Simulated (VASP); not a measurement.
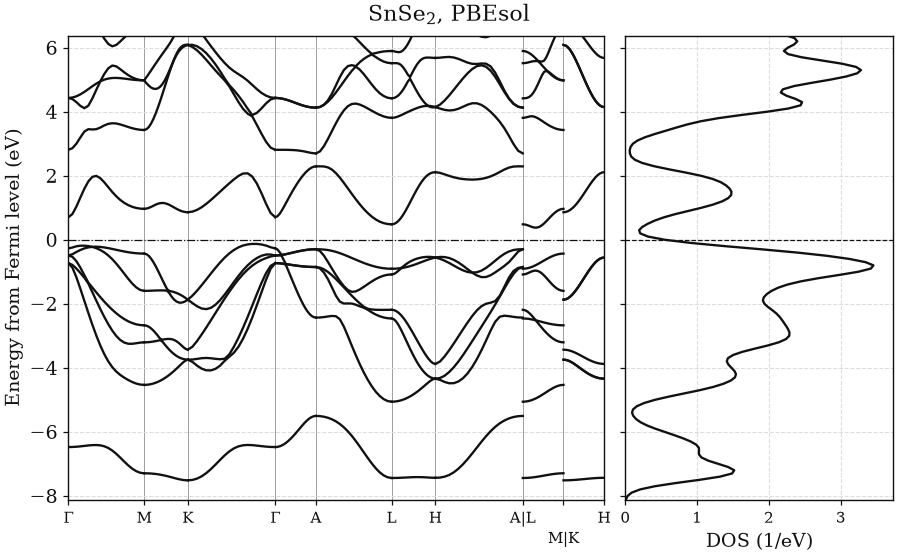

What does this figure show?

Band structure and density of states of CdI2-type SnSe₂, space group P-3m1 (No. 164), 3 atoms in the cell (a = 3.819 Å, c = 6.153 Å (hexagonal axes)). Method: PBEsol, VASP PAW PBE potentials, release 64 (Sn_d, Se), no spin polarisation, no spin-orbit coupling, 9×9×4 k mesh, 520 eV cutoff, Gaussian smearing of 0.02 eV (VASP). Energies are counted from the Fermi level. The DOS curve is built from the levels of the k mesh with Gaussians 0.55 eV wide, which also blur the band edges; ripples of that width can come from the mesh.

The bands leave a gap. The gap along this path is 0.51 eV and indirect, from the valence-band top between K and Γ to the conduction-band bottom between L and M; the smallest direct gap is 0.98 eV, at Γ. The top valence band spans 1.7 eV and the lowest conduction band 1.9 eV. The direct gaps are 1.39 eV at L, 1.40 eV at M and 0.98 eV at Γ. Within the window shown, the tallest peak of the filled states lies 0.7 eV under the valence-band top, at about 3.5 states per eV and cell.

The PAW data sets were made with another functional. Spin-orbit coupling is left out, which matters for Sn and Se. LDA, GGA and most meta-GGA functionals understate gaps. The cell was derived from a database entry in an earlier step, so it needn't be the measured one.

Time and hardware: the PBEsol band structure behind this (3 atoms in its input) took 2.3 min on one MPI rank of AMD EPYC 9R45 (Zen 5). The command was `mpirun -np 1 vasp_std > vasp.out`. The host was shared, so the time is rough.
